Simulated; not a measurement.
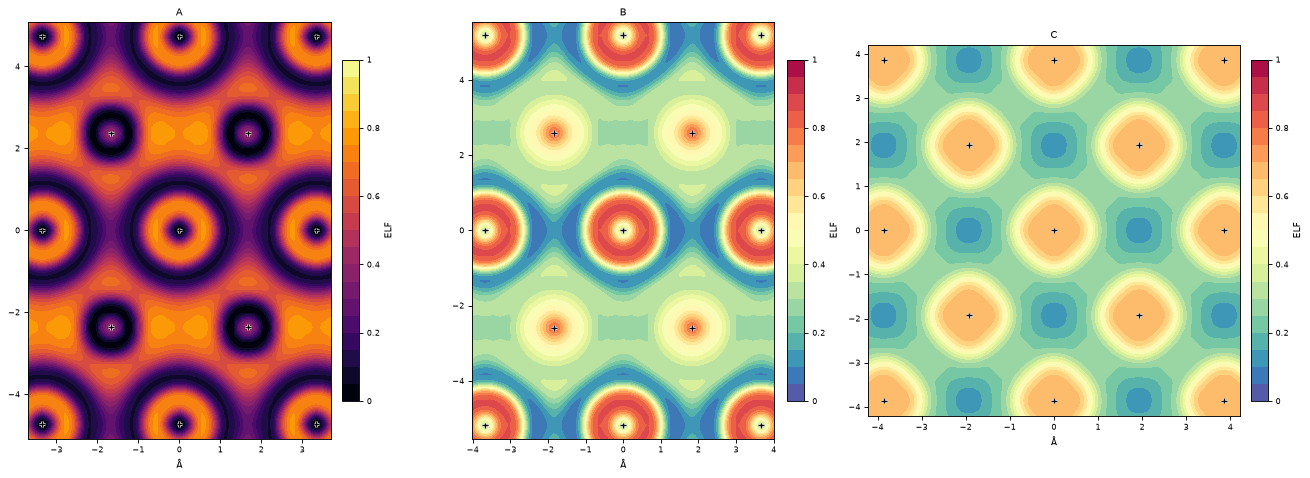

The ELF of 3 systems, each on a plane through atoms (crosses mark nuclei in the plane).

Theory: DFT, PBEsol, PAW with the program's default frozen-core files, scalar-relativistic; relaxation of cell and atoms.

System 1: Pt, the (100) plane of the conventional cell. Space group Fm-3m; computed pressure about 15 GPa in this cell.

```
Pt
1.0
     3.85959    0.00000    0.00000
     0.00000    3.85959    0.00000
     0.00000    0.00000    3.85959
Pt
4
Direct
  0.00000 0.00000 0.00000
  0.50000 0.50000 0.00000
  0.50000 0.00000 0.50000
  0.00000 0.50000 0.50000
```

System 2: YHg, the (011) plane of the conventional cell. Space group Pm-3m; computed without spin polarisation.

```
Y Hg
1.0
     3.66597    0.00000    0.00000
     0.00000    3.66597    0.00000
     0.00000    0.00000    3.66597
Y Hg
1 1
Cartesian
  1.8330 1.8330 1.8330
  0.0000 0.0000 0.0000
```

System 3: ScAl, the (101̄) plane of the conventional cell. Space group Pm-3m; a structure from a database of computed crystals, not necessarily the ambient phase.

**Match each panel to its system.**

Panel A is system 3, ScAl: the plane holds Sc and Al. Sc–Al (2.90 Å): the ELF peaks at about 0.60 in the valence shell of Al, 1.1 Å from its nucleus, and is about 0.30 at the midpoint (no localised pair shows between them). Panel B is system 2, YHg: the plane holds Y and Hg. Y–Hg (3.17 Å): the ELF is about 0.25 at the midpoint: no localised pair shows between them. Panel C is system 1, Pt: the plane holds Pt. Pt–Pt (2.73 Å): the ELF is about 0.30 at the midpoint (no localised pair shows between them).

Timing: 3 timed runs behind this (PBEsol relaxation) took 5.8 to 18 s of wall time each, on one thread of Intel Xeon 6975P-C (Granite Rapids) or Intel Xeon Platinum 8488C (Sapphire Rapids). Launch command of the longest: `dft run input.yaml --threads 1 --pin off --max-ram 3072MiB --backend cpu --events-out ev --progress --plain --runs-dir out`. The hosts were shared, and the program was a development build.
